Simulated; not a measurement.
One cell, run at 7 values of the k-point mesh.
System: H (Cmce, 4 atoms in the cell).
Method: DFT r2SCAN, scalar-relativistic, plane waves, PAW; cutoff 500 eV, Gaussian smearing of 0.02 eV.
ΔE is the free energy less its value at the densest setting, 8×8×8.
Dashed lines or grey bands mark the tolerance: 1 meV/atom.
On logarithmic panels, open markers lie below the reference value and filled ones above.
Values: 1×1×1, 2×2×2, 4×4×4, 6×6×4, 6×6×6, 8×8×6 and 8×8×8.

Question: How do the results converge (to 1 meV/atom and 0.02 eV)?

Answer: The free energy is within 1 meV/atom of the densest setting's value from 4×4×4 on. It is off by 220 meV/atom at 1×1×1 and 2.3 meV/atom at 2×2×2. The gap on the mesh is within 0.02 eV of the densest setting's value from 2×2×2 on. It is 12.47 eV at 1×1×1 and 10.09 eV at 8×8×8. The system has a gap, so the error falls steeply with the mesh.

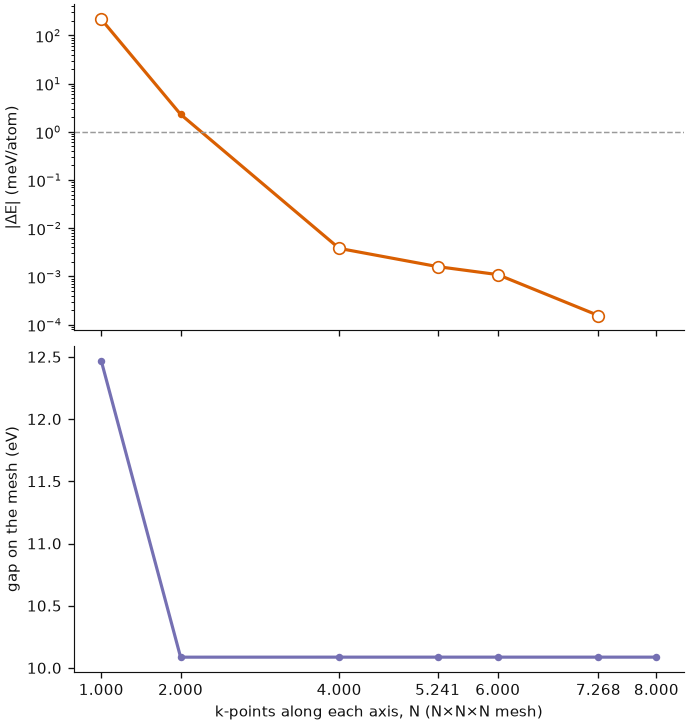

Time and hardware: 7 timed runs behind this (r2SCAN single point; inputs of 4 atoms) took 0.22 to 0.8 s of wall time each (median 0.46 s), on 2 threads (processor not recorded). The program was a development build.
